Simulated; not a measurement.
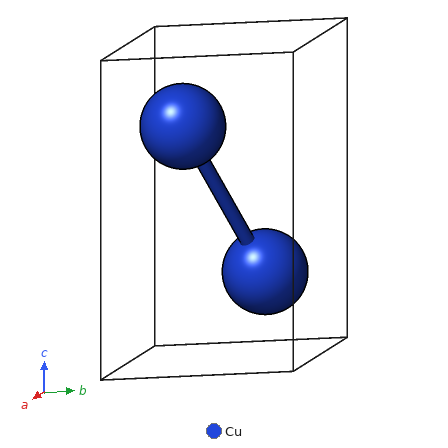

System: Cu, space group P6_3/mmc (No. 194). The picture shows the cell.

Structure:
```xyz
2
Lattice="2.5680 0.0000 0.0000 -1.2840 2.2240 0.0000 0.0000 0.0000 4.1935" Properties=species:S:1:pos:R:3 pbc="T T T"
Cu    0.0000    1.4826    1.0484
Cu    1.2840    0.7413    3.1451
```

Computed with an electronic-structure code: energy, stress and cell of a relaxed crystal along a series of strains, atoms and what the cell freedom names relaxed within the symmetry; stress is positive in compression; plane waves with PAW datasets, Γ-centred k mesh; energies extrapolated to zero smearing. Level: PBE, no spin polarisation.

wave cutoff 420 eV; k mesh 24×24×12; occupations Gaussian; smearing width 0.1 eV; strain kind biaxial in the ab plane; cell freedom length and tilt of c free.

The stress yy equals the stress xx.

Describe the result: the energy change, volume change, c/a and stress xx against strain. The strain takes the values −6, −4, −2, 0, 2, 4, 6 %.

The energy rises on both sides of the starting structure, which is therefore the lowest of these points. The energy change is 93.01 meV/atom at strain −6 % and 60.87 meV/atom at 6 %; the lowest computed point is at strain 0 % (0.00 meV/atom), in a single well. The volume change rises from −7.65 % at strain −6 % to 7.74 % at 6 %. The c/a falls from 1.8156 at strain −6 % to 1.4772 at 6 %.

```json
{"strain (%)": "-6", "energy change (meV/atom)": "93.01", "volume change (%)": "-7.65", "c/a": "1.8156", "stress xx (GPa)": "23.82"}
{"strain (%)": "-4", "energy change (meV/atom)": "37.76", "volume change (%)": "-5.18", "c/a": "1.7502", "stress xx (GPa)": "14.02"}
{"strain (%)": "-2", "energy change (meV/atom)": "8.13", "volume change (%)": "-2.56", "c/a": "1.6905", "stress xx (GPa)": "6.02"}
{"strain (%)": "0", "energy change (meV/atom)": "0.00", "volume change (%)": "0.00", "c/a": "1.6330", "stress xx (GPa)": "-0.29"}
{"strain (%)": "2", "energy change (meV/atom)": "8.86", "volume change (%)": "2.82", "c/a": "1.5823", "stress xx (GPa)": "-5.28"}
{"strain (%)": "4", "energy change (meV/atom)": "30.79", "volume change (%)": "5.42", "c/a": "1.5305", "stress xx (GPa)": "-8.85"}
{"strain (%)": "6", "energy change (meV/atom)": "60.87", "volume change (%)": "7.74", "c/a": "1.4772", "stress xx (GPa)": "-10.98"}
```

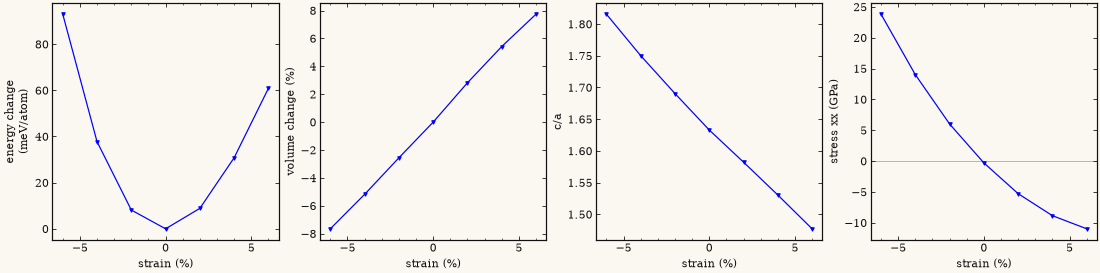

Caveats: given cell holds a small stress on this mesh.

Wall time of the runs with 2 atoms in the input: PBE single point, 3.7 s on one thread of AMD EPYC 9R45 (Zen 5); PBE cell relaxation (6 runs), 41 to 84 s each on one thread of Intel Xeon Platinum 8488C (Sapphire Rapids). Launch command: `dft run input.yaml --threads 1 --pin off --max-ram 2560MiB --backend cpu --events-out ev --progress --plain --runs-dir out`. This isn't a like-for-like benchmark. The hosts were shared with other jobs. The program was a development build.
